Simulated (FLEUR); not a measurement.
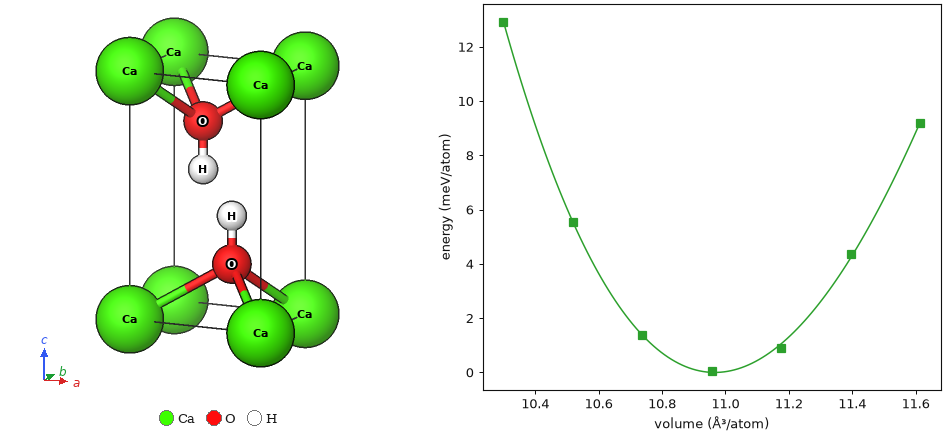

The picture above shows the energy against volume for CaH₂O₂, space group P-3m1 (No. 164). The conventional cell is drawn beside the plot.

Cell as given: a = 3.589 Å, b = 3.589 Å, c = 4.911 Å, α = 90.00°, β = 90.00°, γ = 120.00°; 5 atoms.

Calculation (FLEUR MaX-R8.1 (later development tree)): all-electron LAPW DFT, no spin polarisation; energies at scaled volumes of the given cell, shape and fractions fixed, counted from the fit's minimum, third-order Birch-Murnaghan fit. Level: PBEsol.

- k mesh: 9×9×6
- occupations: Fermi–Dirac
- smearing width: 0.05 eV
- potentials: all electron
- program settings: basis FLAPW, kmax 6.3 1/bohr

Q: What equilibrium volume and bulk modulus follow from the curve?

A: A third-order Birch–Murnaghan fit gives V0 = 10.97 Å³/atom, B0 = 88.3 GPa and B′ = 6.0.

Note: the atomic fractions, and in a volume scan the shape, are frozen while scaling, which makes layered, chain and framework solids too stiff.

The computed values:

| volume (Å³/atom) | energy (meV/atom) |
| --- | --- |
| 10.30 | 12.93 |
| 10.52 | 5.54 |
| 10.74 | 1.39 |
| 10.96 | 0.05 |
| 11.18 | 0.90 |
| 11.39 | 4.38 |
| 11.61 | 9.19 |
